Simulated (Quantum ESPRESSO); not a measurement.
Bulk modulus against volume for 6 crystals of space group F-43m, calculated under PBE with Quantum ESPRESSO, SSSP 1.3 efficiency PBE; the dashed line is the best power law.

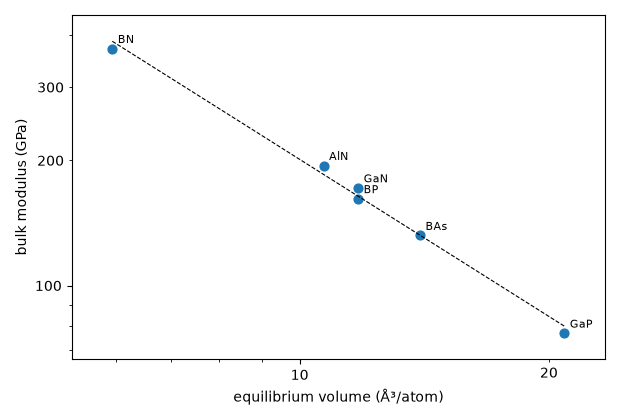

What exponent does the line have, and which crystal lies farthest from it?

Answer. The line is B0 ∝ V0^(-1.25), with a root mean square miss of 4 %. AlN lies farthest (+5 %: 194.4 GPa at 10.69 Å³ an atom).

Cost: 6 timed runs behind this (PBE equation of state) needed 38 s to 5.8 min of wall time each (median 85 s), on one thread of various AMD EPYC, Arm Neoverse and Intel Xeon processors. Shared hosts. Quantum ESPRESSO was version 7.5.
